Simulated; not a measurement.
The calculation's input:

```
crystal:
  lattice:
    - [-1.9954473321, 1.9954473321, 5.3917940726]
    - [1.9954473321, -1.9954473321, 5.3917940726]
    - [1.9954473321, 1.9954473321, -5.3917940726]
  atoms:
    - { symbol: Ga, position: [0.75, 0.25, 0.5] }
    - { symbol: Ga, position: [0.25, 0.75, 0.5] }
    - { symbol: Ga, position: [0.5, 0.5, 0.0] }
    - { symbol: Sb, position: [0.0, 0.0, 0.0] }
basis:
  ecutwfc: 500
kpoints:
  mp_grid: { grid: [14, 14, 14] }
  band_path:
    path:
      - [[0.0, 0.0, 0.0], [0.0, 0.0, 0.5], [0.25, 0.25, 0.25], [0.0, 0.5, 0.0], [0.0, 0.0, 0.0], [0.5, 0.5, -0.5], [0.28424159, 0.71575841, -0.28424159]]
      - [[-0.28424159, 0.28424159, 0.28424159], [0.0, 0.0, 0.0]]
      - [[0.0, 0.0, 0.5], [-0.06848318, 0.06848318, 0.5]]
      - [[0.5, 0.5, -0.06848318], [0.5, 0.5, -0.5]]
    npoints: 14
hamiltonian:
  xc: r2scan
scf:
  occupations: { method: gaussian, width: 0.1 }
  n_extra_bands: 10
output:
  forces: true
  stress: true
  eigenvalues: true
  populations: true
  dos: { projected: true, de: 0.02, nscf_kmesh: { grid: [21, 21, 21] } }
  bader: true
  write_density: true
  write_potential: true
  elf: true
  volumetric_format: npy
```

Command:

```sh
dft run input.yaml --threads 1 --pin off --max-ram 2560MiB --backend cpu --events-out ev --progress --plain --runs-dir out
```

Below, planes, directions and counts refer to the conventional cell (a = 3.99 Å, b = 3.99 Å, c = 10.78 Å, α = 90.00°, β = 90.00°, γ = 90.00°).

Space group I4/mmm; a cell that goes back to a database of computed crystals (as listed there, or changed since), not necessarily the ambient phase.

Level of theory: DFT r2SCAN, scalar-relativistic, plane waves, PAW.

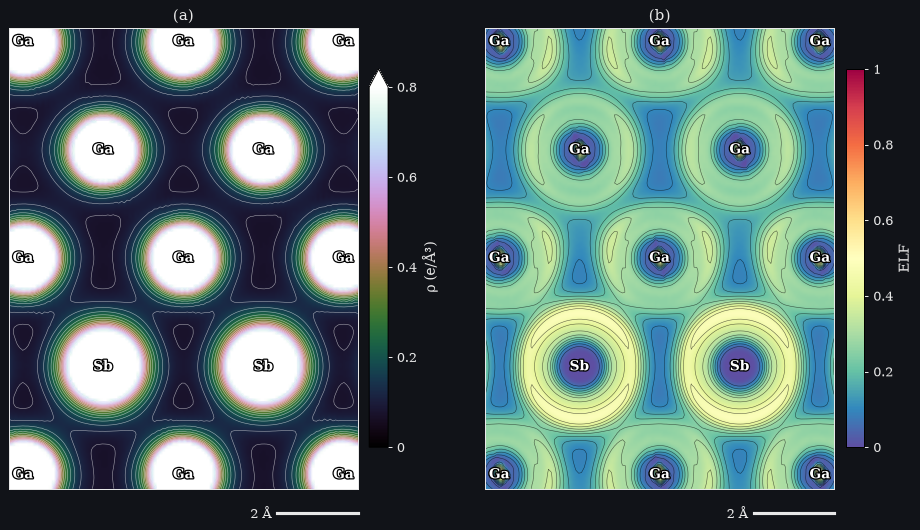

Ga₃Sb. (a) valence electron density; (b) electron localisation function on the (100) plane of the conventional cell.

In a PAW calculation such maps are meaningful between the atoms, not at the nuclei.

Question: Interpret the plot.

Answer: The plane passes through Ga and Sb nuclei. Between the atoms the lowest density in this plane is 0.07 e/Å³. The features right at Ga lie inside the PAW spheres, where the map follows smoothed inner orbitals and isn't to be read closely.

Run time: the r2SCAN single point behind this (4 atoms in its input) took 2.5 min on one thread of Intel Xeon 6975P-C (Granite Rapids), with a peak memory of 2 GiB. The host was shared with other jobs. The program was a development build.
